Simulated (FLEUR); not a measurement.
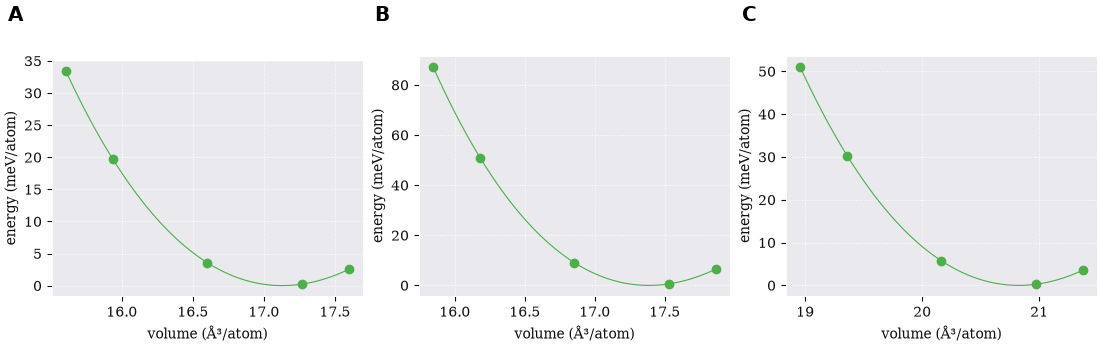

Each panel shows the energy against volume for one of these solids: Al, Fm-3m (No. 225); Au, Fm-3m (No. 225); Si, Fd-3m (No. 227).

Computed with FLEUR MaX-R8.1 (later development tree): all-electron LAPW DFT, no spin polarisation; energies at scaled volumes of the given cell, shape and fractions fixed, counted from the fit's minimum, third-order Birch-Murnaghan fit. Level: Xalpha.

Which panel belongs to which solid?

A is Al (energy from 0.23 meV/atom to 33.41 meV/atom, V0 17.13 Å³/atom, B0 66.5 GPa); B is Au (energy from 0.55 meV/atom to 87.34 meV/atom, V0 17.39 Å³/atom, B0 167 GPa); C is Si (energy from 0.26 meV/atom to 51.11 meV/atom, V0 20.83 Å³/atom, B0 82.7 GPa).

For Au, limits of the calculation: spin-orbit coupling left out, heavy elements.
